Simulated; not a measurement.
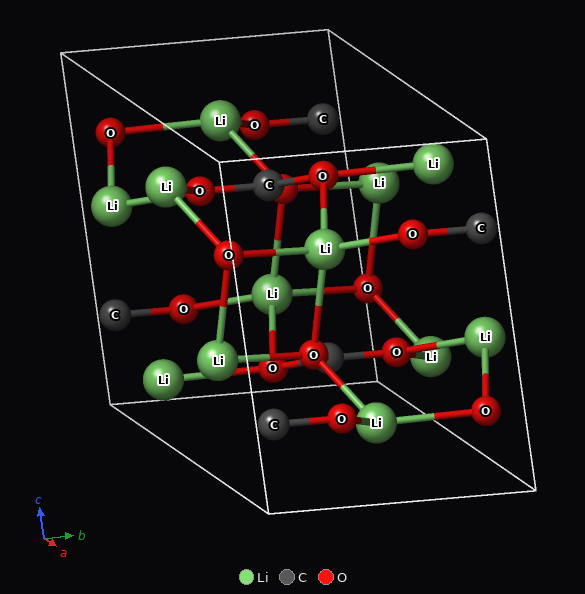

Ball-and-stick drawing of the structure, looking slightly off an axis. The parallelepiped is the conventional unit cell.

Sticks mark C–O up to 1.65 Å, Li–O up to 2.48 Å (cut-off distances).

The composition is Li₂CO₃.

How many neighbours does C have, and of what kind?

Answer. Three O in a trigonal planar arrangement.

Describe the environment of the Li atoms.

Answer. Each Li has four O in a distorted tetrahedral arrangement.

What kind of network do the bonds form?

Answer. With all bonds counted the structure is a three-dimensional framework. Leaving out the bonds to Li, what remains is separate CO3 groups.

Source of the structure: a structure as deposited in the Crystallography Open Database. The geometry comes from a coarse first relaxation with DFT PBE, scalar-relativistic, plane waves, PAW.

Timing: the PBE cell relaxation behind this (12 atoms in its input) took 47 s of wall time on one thread of Intel Xeon Platinum 8259CL (Skylake/Cascade Lake), with a peak memory of 0.48 GiB. The host was shared with other jobs. The program was a development build.
